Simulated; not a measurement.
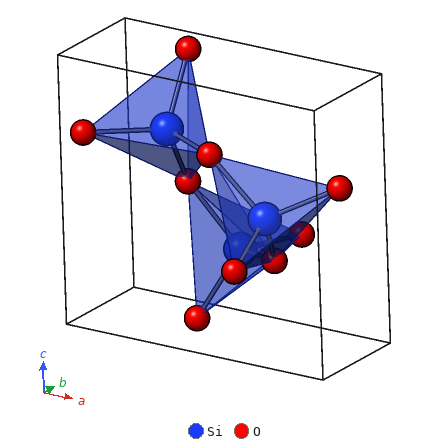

System: SiO₂, space group R32 (No. 155). The picture shows the cell.

Structure:
```
CELL_PARAMETERS angstrom
3.97848 2.29698 2.61617
-3.97848 2.29698 2.61617
0.00000 -4.59395 2.61617
ATOMIC_POSITIONS crystal
Si 0.71533 0.28467 0.50000
Si 0.50000 0.71533 0.28467
Si 0.28467 0.50000 0.71533
O 0.30958 0.69042 0.50000
O 0.50000 0.30958 0.69042
O 0.69042 0.50000 0.30958
O 0.00000 0.33396 0.66604
O 0.66604 0.00000 0.33396
O 0.33396 0.66604 0.00000
```

Displacement pattern for amplitude 1 (x, y, z for each atom, in the order of the cell):
| atom | x | y | z |
| --- | --- | --- | --- |
| Si1 | 0.00 | −0.27 | −0.01 |
| Si2 | 0.23 | 0.14 | −0.01 |
| Si3 | −0.23 | 0.14 | −0.01 |
| O4 | 0.00 | 0.23 | −0.51 |
| O5 | −0.20 | −0.12 | −0.51 |
| O6 | 0.20 | −0.12 | −0.51 |
| O7 | −0.74 | −0.42 | 0.53 |
| O8 | 0.74 | −0.42 | 0.53 |
| O9 | 0.00 | 0.85 | 0.53 |

Calculation: a normal mode of the cell frozen into a crystal at growing amplitude, by plane-wave density functional theory with PAW datasets, free energies less that of the undisturbed cell; scalar-relativistic. Level: r2SCAN, no spin polarisation.

- wave cutoff: 500 eV
- k mesh: 6×6×6
- occupations: Gaussian
- smearing width: 0.05 eV
- k shift: (0, 0, 0) (mesh steps)
- start: relaxed

The points at mode amplitude −0.15, −0.05, 0.1 and 0.2 follow from computed ones by symmetry.

What does the calculation give for the energy change and force along the mode against mode amplitude? The mode amplitude takes the values −0.200, −0.150, −0.100, −0.050, 0.000, 0.025, 0.050, 0.075, 0.100, 0.125, 0.150, 0.175, 0.200 Å.

The energy change is 24.4 meV/cell at mode amplitude −0.200 Å and 24.4 meV/cell at 0.200 Å; the lowest computed point is at mode amplitude 0.000 Å (0.0 meV/cell), in a single well. The force along the mode falls from 0.3753 eV/Å at mode amplitude −0.200 Å to −0.3753 eV/Å at 0.200 Å, and changes sign near 0.000 Å. The harmonic force constant k (E = k x²/2 near the start) is 0.547 eV/Å². The phonon wavenumber is 44.4 cm⁻¹.

```
mode amplitude, largest move (Å)  energy change (meV/cell)  force along the mode (eV/Å)
                          -0.200                      24.4                       0.3753
                          -0.150                      10.5                       0.1962
                          -0.100                       3.6                       0.0891
                          -0.050                       0.7                       0.0316
                           0.000                       0.0                       0.0000
                           0.025                       0.2                      -0.0142
                           0.050                       0.7                      -0.0316
                           0.075                       1.8                      -0.0557
                           0.100                       3.6                      -0.0891
                           0.125                       6.4                      -0.1350
                           0.150                      10.5                      -0.1962
                           0.175                      16.3                      -0.2755
                           0.200                      24.4                      -0.3753
```

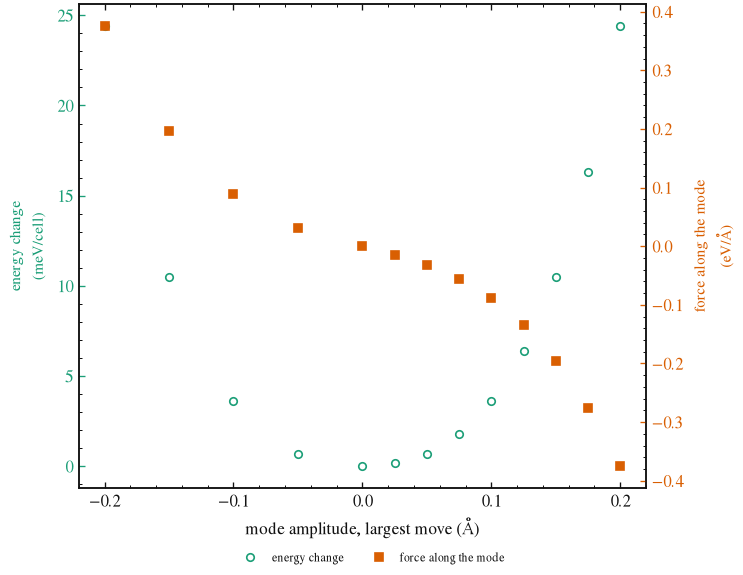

Cost: 9 of the runs behind this (r2SCAN single point; inputs of 9 atoms) needed 7.1 to 11 s of wall time each (median 8.4 s), on 2 threads of AMD EPYC 9R45 (Zen 5). Launch command: `dft run input.yaml --threads 2 --pin off --max-ram 5120MiB --backend cpu --events-out ev --progress --plain --runs-dir out`. The hosts were shared, so the times are rough. The program was a development build.
